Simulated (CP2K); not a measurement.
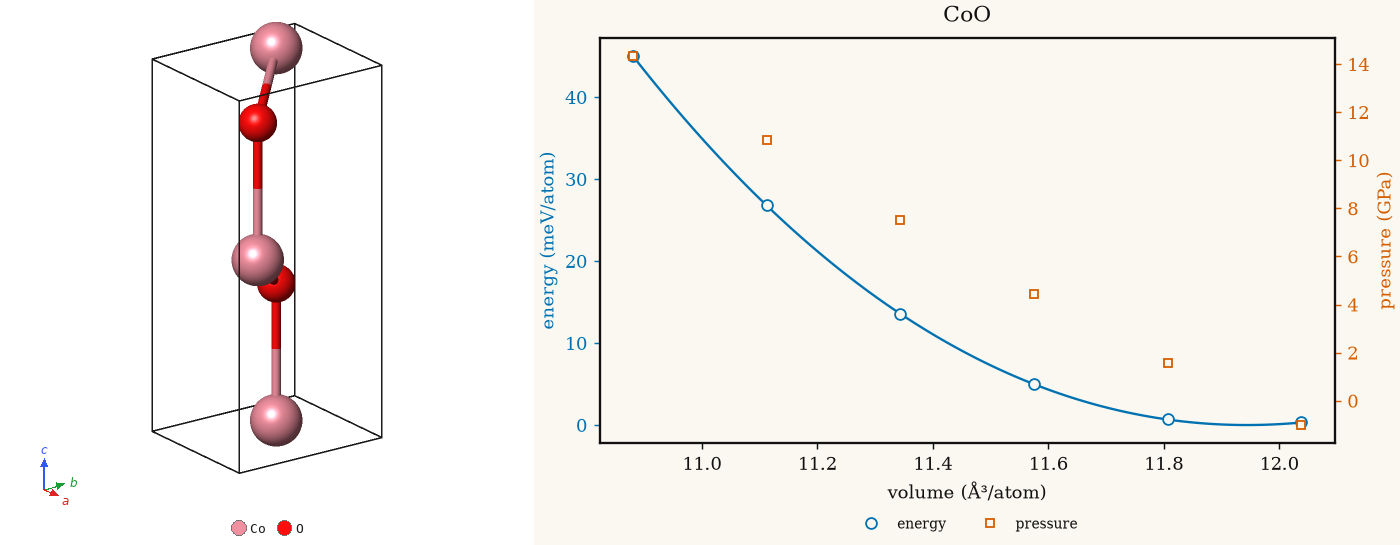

Method: DFT in Gaussian orbitals with a plane-wave density, collinear spins; energies at scaled volumes of the given cell, shape and fractions fixed, counted from the fit's minimum, third-order Birch-Murnaghan fit (CP2K 2026.2). Level: PBE, collinear spin.

```csv
setting,value
k mesh,10×10×5
occupations,Fermi–Dirac
smearing width,0.05 eV
potentials,GTH PBE with UZH TZVP basis
density cutoff,11560 eV
program settings,"ngrids 5, basis sets Co TZVP-MOLOPT-PBE-GTH-q17, basis sets O TZVP-MOLOPT-PBE-GTH-q6, cutoff ry 850 Ry, rel cutoff ry 60 Ry"
```

The given structure:
```xyz
4
Lattice="3.1976 0.0000 0.0000 -1.5988 2.7692 0.0000 0.0000 0.0000 5.2287" Properties=species:S:1:pos:R:3 pbc="T T T"
Co    0.0000    1.8462    2.6319
Co    0.0000    0.0000    0.0182
O     0.0000    1.8462    4.5571
O     0.0000    0.0000    1.9430
```

Caption: Energy and pressure against volume for CoO, space group P6_3mc (No. 186). The conventional cell is drawn beside the plot.

A third-order Birch–Murnaghan fit gives V0 = 11.94 Å³/atom, B0 = 134 GPa and B′ = 3.1. The energy falls from 44.99 meV/atom at volume 10.88 Å³/atom to 0.31 meV/atom at 12.04 Å³/atom. The pressure falls from 14.33 GPa at volume 10.88 Å³/atom to −1.01 GPa at 12.04 Å³/atom, and changes sign near 11.95 Å³/atom.

Note: the atomic fractions, and in a volume scan the shape, are frozen while scaling, which makes layered, chain and framework solids too stiff.

Run time: the PBE equation of state behind this (4 atoms in its input) took 33 min (wall time) on one thread of Intel Xeon Platinum 8488C (Sapphire Rapids). The host was shared, so the time is rough.
